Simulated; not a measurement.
MgO

```
Mg O
1.0
     3.49346    0.00000    0.00000
    -1.74673    3.02542    0.00000
     0.00000    0.00000    4.12385
Mg O
2 2
Direct
  0.66667 0.33333 0.75000
  0.33333 0.66667 0.25000
  0.66667 0.33333 0.25000
  0.33333 0.66667 0.75000
```

Space group P6₃/mmc; a structure from a database of computed crystals, not necessarily the ambient phase; changed on purpose from its base cell (strained, and its atoms moved where the space group lets them); computed pressure about 6 GPa in this cell.

Computed with DFT PBE, scalar-relativistic, plane waves, PAW.

Q: What can the converged valence pseudo-density and electron localisation function tell about the bonding?

A: Mg–O (2.02 Å): ρ at the midpoint is about 0.41 e/Å³; the ELF peaks at about 0.85 in the valence shell of O, 0.7 Å from its nucleus, and is about 0.35 at the midpoint; an ionic contact with no shared pair.
Mg–O (2.06 Å): ρ at the midpoint is about 0.38 e/Å³; the ELF peaks at about 0.85 in the valence shell of O, 0.7 Å from its nucleus, and is about 0.35 at the midpoint (an ionic contact with no shared pair).

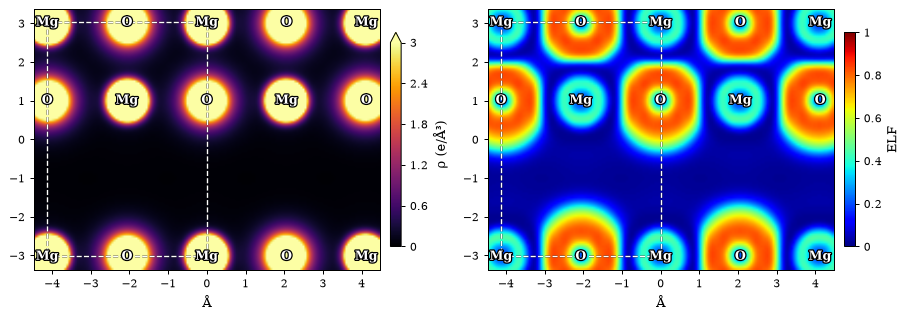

Computed valence pseudo-density and electron localisation function on the (110) plane of the conventional cell, in this order. 

Time and hardware: the PBE single point behind this (4 atoms in its input) needed 6.1 s of wall time on one thread (processor not recorded). Command: `dft run input.yaml --threads 1 --pin off --max-ram 1331MiB --backend cpu --events-out ev --progress --plain --runs-dir out`. The program was a development build.
